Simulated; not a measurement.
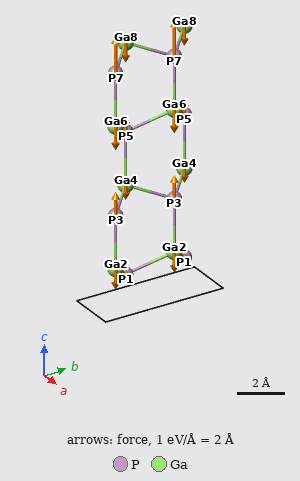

Starting geometry of a slab of composition GaP (cut from the P6_3mc phase) with the computed forces as orange arrows. A ball-and-stick model of the 1 × 2 repeat of the cell, outlined in the plane, without the vacuum, seen slightly off an axis.

Case: (0 0 1) slab, atoms relaxed. The slab is the (0 0 1) face of GaP.

Computed with DFT PBEsol, scalar-relativistic, plane waves, PAW. (plane-wave cutoff 420 eV; k-point mesh 9 × 9 × 1; occupations gaussian; smearing width 0.05 eV; no spin polarisation; dipole correction; atoms relaxed in a fixed cell; force threshold 0.02 eV/Å; at most 60 steps)

What follows when this structure is relaxed?

Answer. It isn't relaxed: the largest force vector, on P7, is 0.82 eV/Å. The atoms end up moving mostly along the starting forces (cosine between the two patterns 0.91). After 4 geometry steps the energy has fallen by 73.4 meV per cell of the calculation. The largest force component goes from 0.82 to 0.0023 eV/Å. The atom that moves furthest relative to the layer's centre is P7 (0.083 Å along the normal (+c)). Largest moves by element: P 0.083 Å, Ga 0.050 Å. The cell stays as it was. Near-neighbour distances that change, for instance: Ga6–P7 2.362 → 2.462 Å, Ga2–P3 2.362 → 2.445 Å, Ga4–P5 2.362 → 2.420 Å, P7–Ga8 2.352 → 2.311 Å. Among the angles between lasting bonds that change: Ga6–P7–Ga8 109.8° → 106.8°, Ga8–P7–Ga8 109.1° → 112.0°, P7–Ga8–P7 109.1° → 112.0°.

Timing: the PBEsol relaxation behind this (8 atoms in its input) took 4.8 min on one thread of Intel Xeon at 2.5 GHz (Skylake/Cascade Lake), with a peak memory of 0.55 GiB. Launch command: `dft run input.yaml --threads 1 --pin off --max-ram 2560MiB --backend cpu --events-out ev --progress --plain --runs-dir out`. The host was shared with other jobs. The program was a development build.
